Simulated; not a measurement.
**Run report: InSe, elastic-constant calculation (part 2 of 2)**

Continued. System: InSe (C2/m, 4 atoms in the cell). Method: DFT LDA, scalar-relativistic, plane waves, PAW, no spin polarisation; cutoff 420 eV, 10×10×8 k-mesh, fixed occupations. The structure derives from an entry of the Crystallography Open Database. It belongs to a series of runs on one base structure; here: elastic constants, atoms clamped.

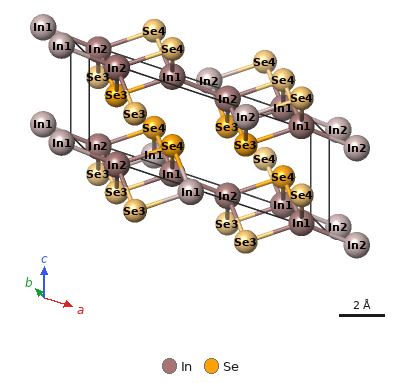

Fig. 1: The input geometry (ball-and-stick view of the cell 2 times as large as that of the calculation, set on its symmetry axes, seen slightly off an axis; neighbours outside the cell are drawn fainter; atoms are numbered from 1 in the order of the input). An atom can appear more than once, as a periodic image.

### The program's output, continued
```
SCF iter   1: F=—  HF=-21682.732895 eV  |F-HF|=—  |Δ(HF+E_count)|=         —  Δρ=1.31e-4  dr2=4.68e-6  ethr=1.02e-8  ⟨swp⟩=3.0  Hψ=35655  notcnv=0  defer=566
preconditioner: auto → Resta (q_TF=auto, 2.497 Å⁻¹)  ε∞=3.7  [insulator: Δε(μ)=0.517 eV  Ē_g=14.045 eV  n_scr=32 (ndim 8)  ℏωp=23.0 eV  f_vac=0.006  ε∞_Penn≈3.7]
SCF iter   2: F=—  HF=-21682.732903 eV  |F-HF|=—  |Δ(HF+E_count)|=   8.78e-6  Δρ=6.68e-5  dr2=1.04e-6  ethr=8.07e-9  ⟨swp⟩=2.7  Hψ=11878  notcnv=0  defer=377
SCF iter   3: F=—  HF=-21682.732906 eV  |F-HF|=—  |Δ(HF+E_count)|=   3.07e-6  Δρ=8.53e-6  dr2=5.39e-8  ethr=1.79e-9  ⟨swp⟩=2.5  Hψ=10739  notcnv=0  defer=377
SCF iter   4: F=—  HF=-21682.732906 eV  |F-HF|=—  |Δ(HF+E_count)|=   1.33e-8  Δρ=2.26e-6  dr2=4.23e-9  ethr=9.28e-11  ⟨swp⟩=2.0  Hψ=14151  notcnv=0  defer=377
SCF iter   5: F=—  HF=-21682.732906 eV  |F-HF|=—  |Δ(HF+E_count)|=   1.91e-9  Δρ=1.47e-6  dr2=6.76e-10  ethr=7.30e-12  ⟨swp⟩=2.0  Hψ=14151  notcnv=0  defer=377
SCF iter   6: F=—  HF=-21682.732906 eV  |F-HF|=—  |Δ(HF+E_count)|=   1.53e-9  Δρ=1.23e-7  dr2=1.64e-11  ethr=1.16e-12  ⟨swp⟩=2.0  Hψ=9061  notcnv=0  defer=377
SCF iter   7: F=—  HF=-21682.732906 eV  |F-HF|=—  |Δ(HF+E_count)|=  3.64e-12  Δρ=3.64e-8  dr2=9.80e-13  ethr=2.83e-14 (applied; sched 1.00e-12)  ⟨swp⟩=2.0  Hψ=14147  notcnv=0  defer=377
SCF iter   8: F=-21682.732906 eV  HF=-21682.732906 eV  |F-HF|=0.00e0  |Δ(HF+E_count)|=  3.64e-12  Δρ=8.91e-9  dr2=8.08e-14  ethr=1.00e-12  ⟨swp⟩=4.1  Hψ=26420  notcnv=0
SCF 10 converged in 8 iterations: F = -21682.732906 eV  dr2 = 8.08e-14
iter 1 solved again at ethr=2.54e-10 eV; its pass at ethr=3.10e-3 eV (dr2=1.47e-7 eV) is discarded
SCF iter   1: F=—  HF=-21682.732905 eV  |F-HF|=—  |Δ(HF+E_count)|=         —  Δρ=8.51e-5  dr2=1.47e-7  ethr=2.54e-10  ⟨swp⟩=2.1  Hψ=30830  notcnv=0  defer=377
preconditioner: auto → Resta (q_TF=auto, 2.497 Å⁻¹)  ε∞=3.7  [insulator: Δε(μ)=0.501 eV  Ē_g=14.045 eV  n_scr=32 (ndim 8)  ℏωp=23.0 eV  f_vac=0.006  ε∞_Penn≈3.7]
SCF iter   2: F=—  HF=-21682.732911 eV  |F-HF|=—  |Δ(HF+E_count)|=   5.47e-6  Δρ=4.30e-5  dr2=3.75e-8  ethr=2.54e-10  ⟨swp⟩=1.0  Hψ=7566  notcnv=0  defer=377
SCF iter   3: F=—  HF=-21682.732912 eV  |F-HF|=—  |Δ(HF+E_count)|=   1.87e-6  Δρ=6.01e-8  dr2=5.84e-12  ethr=6.47e-11  ⟨swp⟩=1.0  Hψ=7566  notcnv=0  defer=377
SCF iter   4: F=—  HF=-21682.732912 eV  |F-HF|=—  |Δ(HF+E_count)|=  3.27e-11  Δρ=1.62e-8  dr2=3.53e-13  ethr=1.00e-12  ⟨swp⟩=5.3  Hψ=35281  notcnv=0
SCF iter   5: F=-21682.732912 eV  HF=-21682.732912 eV  |F-HF|=3.64e-12  |Δ(HF+E_count)|=    0.00e0  Δρ=6.77e-9  dr2=4.76e-14  ethr=1.00e-12  ⟨swp⟩=4.0  Hψ=28603  notcnv=0
SCF 11 converged in 5 iterations: F = -21682.732912 eV  dr2 = 4.76e-14
iter 1 solved again at ethr=9.64e-9 eV; its pass at ethr=3.10e-3 eV (dr2=5.59e-6 eV) is discarded
SCF iter   1: F=—  HF=-21682.732915 eV  |F-HF|=—  |Δ(HF+E_count)|=         —  Δρ=1.12e-4  dr2=3.72e-6  ethr=9.64e-9  ⟨swp⟩=3.1  Hψ=63221  notcnv=0  defer=1090
SCF iter   2: F=—  HF=-21682.732921 eV  |F-HF|=—  |Δ(HF+E_count)|=   5.79e-6  Δρ=5.79e-5  dr2=1.02e-6  ethr=6.41e-9  ⟨swp⟩=2.1  Hψ=21127  notcnv=0  defer=1091
SCF iter   3: F=—  HF=-21682.732923 eV  |F-HF|=—  |Δ(HF+E_count)|=   2.03e-6  Δρ=5.00e-6  dr2=2.56e-8  ethr=1.76e-9  ⟨swp⟩=2.0  Hψ=16250  notcnv=0  defer=1092
SCF iter   4: F=—  HF=-21682.732923 eV  |F-HF|=—  |Δ(HF+E_count)|=   1.97e-9  Δρ=1.57e-6  dr2=7.47e-10  ethr=4.41e-11  ⟨swp⟩=2.4  Hψ=20277  notcnv=0  defer=1093
SCF iter   5: F=—  HF=-21682.732923 eV  |F-HF|=—  |Δ(HF+E_count)|=   1.75e-9  Δρ=1.38e-7  dr2=1.69e-11  ethr=1.29e-12  ⟨swp⟩=2.2  Hψ=21703  notcnv=0  defer=1093
SCF iter   6: F=—  HF=-21682.732923 eV  |F-HF|=—  |Δ(HF+E_count)|=  7.28e-12  Δρ=4.89e-8  dr2=3.03e-12  ethr=2.91e-14 (applied; sched 1.00e-12)  ⟨swp⟩=2.0  Hψ=25181  notcnv=0  defer=1093
SCF iter   7: F=—  HF=-21682.732923 eV  |F-HF|=—  |Δ(HF+E_count)|=  3.64e-12  Δρ=2.27e-8  dr2=2.35e-13  ethr=5.23e-15 (applied; sched 1.00e-12)  ⟨swp⟩=2.0  Hψ=25181  notcnv=0  defer=1093
SCF iter   8: F=-21682.732923 eV  HF=-21682.732923 eV  |F-HF|=1.82e-11  |Δ(HF+E_count)|=  3.64e-12  Δρ=3.70e-9  dr2=1.24e-14  ethr=1.00e-12  ⟨swp⟩=4.0  Hψ=42613  notcnv=0
SCF 12 converged in 8 iterations: F = -21682.732923 eV  dr2 = 1.24e-14
iter 1 solved again at ethr=4.07e-10 eV; its pass at ethr=3.10e-3 eV (dr2=2.36e-7 eV) is discarded
SCF iter   1: F=—  HF=-21682.732912 eV  |F-HF|=—  |Δ(HF+E_count)|=         —  Δρ=1.08e-4  dr2=2.36e-7  ethr=4.07e-10  ⟨swp⟩=2.0  Hψ=54244  notcnv=0  defer=674
SCF iter   2: F=—  HF=-21682.732920 eV  |F-HF|=—  |Δ(HF+E_count)|=   8.58e-6  Δρ=5.45e-5  dr2=6.02e-8  ethr=4.07e-10  ⟨swp⟩=1.0  Hψ=13466  notcnv=0  defer=674
SCF iter   3: F=—  HF=-21682.732923 eV  |F-HF|=—  |Δ(HF+E_count)|=   2.94e-6  Δρ=2.57e-8  dr2=7.67e-13  ethr=1.04e-10  ⟨swp⟩=1.0  Hψ=13466  notcnv=0  defer=674
SCF iter   4: F=—  HF=-21682.732923 eV  |F-HF|=—  |Δ(HF+E_count)|=  1.82e-11  Δρ=1.00e-8  dr2=1.51e-13  ethr=1.00e-12  ⟨swp⟩=5.0  Hψ=58381  notcnv=0
SCF iter   5: F=-21682.732923 eV  HF=-21682.732923 eV  |F-HF|=3.64e-12  |Δ(HF+E_count)|=  3.64e-12  Δρ=6.39e-9  dr2=5.48e-14  ethr=1.00e-12  ⟨swp⟩=4.0  Hψ=50585  notcnv=0
SCF 13 converged in 5 iterations: F = -21682.732923 eV  dr2 = 5.48e-14
SCF converged after 11 iterations
Free energy (F): -21682.732970 eV
Harris-Foulkes:  -21682.732970 eV  (|F-HF|=7.28e-12)
Internal energy: -21682.732970 eV  (E = F + TS)
E sigma→0 (E₀):  -21682.732970 eV
Fermi energy:    9.056778 eV
--- Per-component energies (eV) ---
  E_band       = -808.208505
  E_kinetic    = 727.050477
  E_local      = -7090.741385  (includes V_loc(G=0)·N_el)
  E_nonlocal   = -437.697520
  E_hartree    = 3286.425295
  E_xc         = -635.253342
  E_vxc        = -400.457043  (∫ρ·V_xc dr)
  E_paw        = -11684.545572  (= ΣΔE_a)
  E_vpaw       = -179.212445  (= ΣTr[D̂ρ^β])
  E_aug_tail   = -0.001183  (compensation charges beyond the density's cutoff)
  E_ewald      = -5852.973538
  E_core_change = 5.003797  (= ΣΔE_core)
  E_smearing   = -0.000000  (= −TS)
  E_closure    = -0.000000  (closes the sum)
  Σ components = -21682.732970   (vs F -21682.732970, Δ=0.00e0)
--- Forces (eV/Å), atoms counted from 1 ---
  atom   1  In     0.00025492     0.00000000     0.00096268
  atom   2  In    -0.00025492    -0.00000000    -0.00096268
  atom   3  Se     0.00008545     0.00000000     0.00030793
  atom   4  Se    -0.00008545    -0.00000000    -0.00030793
  max |Σ_I F_I| component: 5.42e-20 eV/Å
--- Stress (GPa, compression-positive) ---
        0.001267      -0.000000       0.003036
       -0.000000      -0.001068       0.000000
        0.003036       0.000000      -0.001922
  P = ⅓ Tr σ = -0.0006 GPa (-0.006 kbar)
--- Band table (eV; the first three rows and the last of 227) ---
  k-point 0: bands = ["-38.4882", "-38.4870", "-38.4849", "-38.4845", "-38.4690", "-38.4688", "-38.4610", "-38.4606", "-38.4544", "-38.4544", "-5.7121", "-5.6036", "-5.3322", "-5.3149", "-5.2770", "-5.2716", "-5.2377", "-5.1537", "-5.1442", "-5.0000", "-4.8499", "-2.6644", "4.1230", "4.7111", "5.1605", "6.2284", "6.4749", "7.0189", "7.3258", "11.5861", "12.4561", "13.0167", "14.0334", "14.2226", "14.5261"]
  k-point 1: bands = ["-38.4882", "-38.4870", "-38.4849", "-38.4845", "-38.4690", "-38.4688", "-38.4610", "-38.4606", "-38.4544", "-38.4544", "-5.7136", "-5.6035", "-5.3339", "-5.3132", "-5.2776", "-5.2756", "-5.2376", "-5.1532", "-5.1377", "-5.0021", "-4.7619", "-2.7403", "3.9061", "4.4065", "5.0159", "6.5343", "6.6315", "7.4045", "7.5473", "11.3891", "11.8745", "13.2023", "13.5562", "14.1002", "15.3914"]
  k-point 2: bands = ["-38.4882", "-38.4870", "-38.4848", "-38.4845", "-38.4690", "-38.4688", "-38.4609", "-38.4606", "-38.4544", "-38.4544", "-5.7139", "-5.6043", "-5.3383", "-5.3083", "-5.2844", "-5.2748", "-5.2380", "-5.1522", "-5.1287", "-5.0063", "-4.5127", "-2.9586", "3.1969", "4.0078", "5.2898", "6.7073", "7.3420", "7.5764", "8.3412", "10.7881", "10.9590", "12.8029", "13.5779", "14.8070", "15.5465"]
  k-point 226: bands = ["-38.4884", "-38.4868", "-38.4852", "-38.4842", "-38.4691", "-38.4686", "-38.4608", "-38.4607", "-38.4545", "-38.4543", "-5.7274", "-5.4445", "-5.4282", "-5.4042", "-5.3207", "-5.2711", "-5.2287", "-5.1989", "-5.0461", "-4.9867", "-4.1372", "-3.1562", "2.2954", "3.2723", "6.3008", "7.3424", "7.3584", "7.6134", "8.6712", "10.8860", "11.9425", "12.0686", "12.6724", "13.7436", "14.7890"]
--- Elastic constants: 6 strain directions × 2 members + reference (group order 4) ---
  dense FFT box of the reference and of every strained cell: 45×45×30
  strains applied: 11, 22, 33, 23, 13, 12; error gains: componentwise 1.00 (the most a stress slope's error grows in a printed constant), spectral 1.00 (1 for all six strains in a standard setting)
  C = ∂σ_k/∂η_j (tension-positive GPa; Voigt order 11 22 33 23 13 12):
       150.262     32.041     42.275     -0.000     14.508      0.000
        32.040    110.353     52.113     -0.000    -16.745     -0.000
        42.273     52.111     80.132     -0.000     15.882     -0.000
         0.000      0.000     -0.000     47.542      0.000    -19.446
        14.514    -16.742     15.887      0.000     49.346     -0.000
         0.000     -0.000      0.000    -19.445      0.000     37.597
  reference stress σ⁰ (GPa):     -0.001      0.001      0.002     -0.000     -0.003      0.000
  C* (energy form; C + prestress term) asymmetry max|C*_kj − C*_jk| = 3.255e-3 GPa — a small one proves nothing (zero by symmetry where the batch's group is 432, −43m or m−3m); a large one is finite-difference/SCF noise where every solve meets its electron count
  moduli (Voigt/Reuss/Hill, GPa): K = 65.96/62.65/64.30   G = 41.19/28.54/34.87   E = 88.58   ν = 0.270
  mechanically stable: yes (min eigenvalue of sym C = 21.97 GPa)
  strain η (Voigt 11):  stress-route row diagonal C_11 = 150.26 GPa, energy-path curvature d²(F+E_count+ΔE)/dδ²/Ω₀ = 150.37 GPa
         δ    σ_11 (GPa)             F (eV)   n_scf  n_hpsi   n_pw
    -2.000e-3      -0.3044      -21682.7327807       9  154455   1947
     2.000e-3       0.2967      -21682.7327904       6  130499   1952
  strain η (Voigt 22):  stress-route row diagonal C_22 = 110.35 GPa, energy-path curvature d²(F+E_count+ΔE)/dδ²/Ω₀ = 110.43 GPa
         δ    σ_22 (GPa)             F (eV)   n_scf  n_hpsi   n_pw
    -2.000e-3      -0.2210      -21682.7328360       9  157021   1947
     2.000e-3       0.2204      -21682.7328346       6  126464   1952
  strain η (Voigt 33):  stress-route row diagonal C_33 = 80.13 GPa, energy-path curvature d²(F+E_count+ΔE)/dδ²/Ω₀ = 80.25 GPa
         δ    σ_33 (GPa)             F (eV)   n_scf  n_hpsi   n_pw
    -2.000e-3      -0.1590      -21682.7328732       9  152400   1946
     2.000e-3       0.1615      -21682.7328706       6  124094   1951
  strain η (Voigt 23):  stress-route row diagonal C_44 = 47.54 GPa, energy-path curvature d²(F+E_count+ΔE)/dδ²/Ω₀ = 47.67 GPa
         δ    σ_23 (GPa)             F (eV)   n_scf  n_hpsi   n_pw
    -2.000e-3      -0.0951      -21682.7329116       8  232314   1949
     2.000e-3       0.0951      -21682.7329116       5  203343   1949
  strain η (Voigt 13):  stress-route row diagonal C_55 = 49.35 GPa, energy-path curvature d²(F+E_count+ΔE)/dδ²/Ω₀ = 49.44 GPa
         δ    σ_13 (GPa)             F (eV)   n_scf  n_hpsi   n_pw
    -2.000e-3      -0.1020      -21682.7329064       8  141378   1948
     2.000e-3       0.0954      -21682.7329124       5  115058   1948
  strain η (Voigt 12):  stress-route row diagonal C_66 = 37.60 GPa, energy-path curvature d²(F+E_count+ΔE)/dδ²/Ω₀ = 37.70 GPa
         δ    σ_12 (GPa)             F (eV)   n_scf  n_hpsi   n_pw
    -2.000e-3      -0.0752      -21682.7329233       8  244779   1950
     2.000e-3       0.0752      -21682.7329233       5  199400   1950
```

### File elastic.tsv
```
# convention: tension-positive GPa; Voigt order 11 22 33 23 13 12; engineering shear strains; stresses and constants hold the Pulay correction, whose part of sigma0, of c and of each member's stress the lines and columns named pulay_correction_..._gpa give (of c_energy it is that of c and, on the columns of strains 1 to 3, that of sigma0; of a layer's constants it is that of c in the plane, times a tenth of its plane spacing in ang); where a line pulay_correction_withheld stands none holds it
# sigma0_gpa = -1.2672458390e-3 1.0675810684e-3 1.9218907200e-3 -5.5586668393e-16 -3.0363130610e-3 4.1690001295e-16
# pulay_correction_sigma0_gpa = -3.3311749315e-2 -3.1256417863e-2 -3.1764876583e-2 -7.0993105232e-18 -5.2934502317e-4 -9.3300377247e-20
# c_energy_asymmetry_gpa = 3.2545406383e-3
# group_order = 4
# error_gain_componentwise = 1.0000000000e0	error_gain_spectral = 1.0000000000e0
# k_voigt_gpa = 6.5955533259e1	k_reuss_gpa = 6.2645844817e1	k_hill_gpa = 6.4300689038e1
# g_voigt_gpa = 4.1185206872e1	g_reuss_gpa = 2.8544881196e1	g_hill_gpa = 3.4865044034e1
# youngs_gpa = 8.8584418930e1	poisson = 2.7039017711e-1
# min_eigenvalue_gpa = 2.1971905815e1	stable = true
# k	c_k1_gpa	c_k2_gpa	c_k3_gpa	c_k4_gpa	c_k5_gpa	c_k6_gpa	c_energy_k1_gpa	c_energy_k2_gpa	c_energy_k3_gpa	c_energy_k4_gpa	c_energy_k5_gpa	c_energy_k6_gpa	pulay_correction_c_k1_gpa	pulay_correction_c_k2_gpa	pulay_correction_c_k3_gpa	pulay_correction_c_k4_gpa	pulay_correction_c_k5_gpa	pulay_correction_c_k6_gpa
1	1.5026206177e2	3.2040728938e1	4.2274603681e1	-7.1144707157e-15	1.4507787345e1	2.0650778156e-21	1.5026079453e2	3.2039461692e1	4.2273336435e1	-7.1144707157e-15	1.4507787345e1	2.0650778156e-21	9.6809537246e-2	6.7150972970e-2	7.7748572815e-2	-1.4910102508e-17	6.3616598076e-3	1.7283826024e-22
2	3.2040184269e1	1.1035339993e2	5.2112657230e1	-3.3905951770e-15	-1.6744796958e1	-8.6355762376e-15	3.2041251850e1	1.1035446751e2	5.2113724811e1	-3.3905951770e-15	-1.6744796958e1	-8.6355762376e-15	6.4600350768e-2	7.8171649472e-2	6.5953901217e-2	-1.3157918679e-17	-2.8304728968e-3	-2.7036569690e-18
3	4.2272971689e1	5.2111154659e1	8.0132037160e1	-1.1571001316e-14	1.5882008181e1	-1.6222828465e-20	4.2274893580e1	5.2113076550e1	8.0133959050e1	-1.1571001316e-14	1.5882008181e1	-1.6222828465e-20	7.6283755122e-2	6.9433632590e-2	6.7629020696e-2	-1.5416848684e-17	-1.0535161300e-3	3.8470744202e-22
4	9.3864852978e-15	1.1571000748e-14	-3.3198835580e-15	4.7541731757e1	7.8442992779e-15	-1.9445575124e1	8.8306186138e-15	1.1015134065e-14	-3.8757502420e-15	4.7541731757e1	7.8442992779e-15	-1.9445575124e1	1.6938396268e-17	1.5417363517e-17	1.0817347029e-17	9.4560103227e-3	1.1179658870e-18	-6.0883868823e-3
5	1.4514078199e1	-1.6742223805e1	1.5887471533e1	3.7175162986e-15	4.9346397961e1	-1.3951512946e-21	1.4511041886e1	-1.6745260118e1	1.5884435220e1	3.7175162986e-15	4.9346397961e1	-1.3951512946e-21	5.3001408537e-3	-5.8280051525e-3	-9.0334706329e-4	1.2938826073e-18	1.4856119145e-2	-1.6387870270e-22
6	3.2227727595e-15	-3.7175204703e-15	1.2162928491e-14	-1.9444744343e1	2.6087893767e-15	3.7597455096e1	3.6396727724e-15	-3.3006204573e-15	1.2579828504e-14	-1.9444744343e1	2.6087893767e-15	3.7597455096e1	1.1768676819e-18	-1.2940771016e-18	2.7263907182e-18	-6.5909596430e-3	2.6749483019e-18	2.8092229699e-3
```

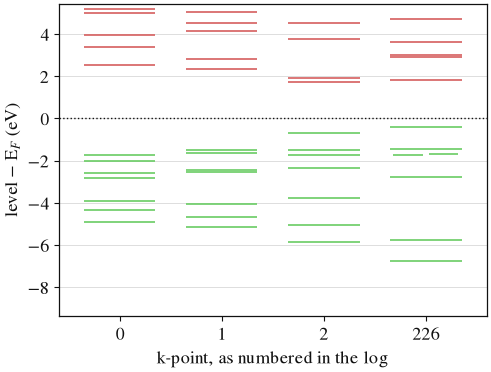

Fig. 2: Kohn–Sham levels near the Fermi level (dotted) at the few k-points that the log prints; levels within 0.02 eV of each other stand side by side. Among these points the highest filled and lowest empty levels are 2.12 eV apart; the gap on the full mesh, 0.51 eV, has an edge at a point that isn't printed.

This output came from the following input.

### Input file
```yaml
crystal:
  lattice:
    - [5.8410472406, -2.0415416338, 0.021478139]
    - [5.8410472406, 2.0415416338, 0.021478139]
    - [-1.576418589, 0.0, 4.1315666105]
  atoms:
    - { symbol: In, position: [0.8848491214, 0.8848491214, 0.018808229] }
    - { symbol: In, position: [0.1151508786, 0.1151508786, 0.981191771] }
    - { symbol: Se, position: [0.6525369284, 0.6525369284, 0.6327224293] }
    - { symbol: Se, position: [0.3474630716, 0.3474630716, 0.3672775707] }
basis:
  ecutwfc: 420
kpoints:
  mp_grid: { grid: [10, 10, 8] }
hamiltonian:
  xc: lda
scf:
  occupations: { method: fixed }
output:
  forces: true
  stress: true
  eigenvalues: true
elastic:
  mode: clamped_ion
  stencil: two_point
```

Launched with:
```bash
dft run input.yaml --threads 4 --pin off --max-ram 12288MiB --backend cpu --events-out ev --progress --plain --runs-dir out
```

### Results in brief

```tsv
quantity	value
outcome	converged
space group (tolerance 0.01 Å)	C2/m (12)
electrons treated	58
free energy	−21682.7330 eV
Fermi energy	9.057 eV
gap on the k-point mesh	0.51 eV
pressure	0.00 GPa
bulk modulus (Hill)	64.3 GPa
shear modulus (Hill)	34.9 GPa
largest force (length of the vector)	0.001 eV/Å
elastic stability	stable
hardware	4 threads of Intel Xeon (Granite Rapids), 32 GiB of memory available, shared host
wall time	81 s (CPU time 5.2 min)
peak memory	1.4 GiB
```
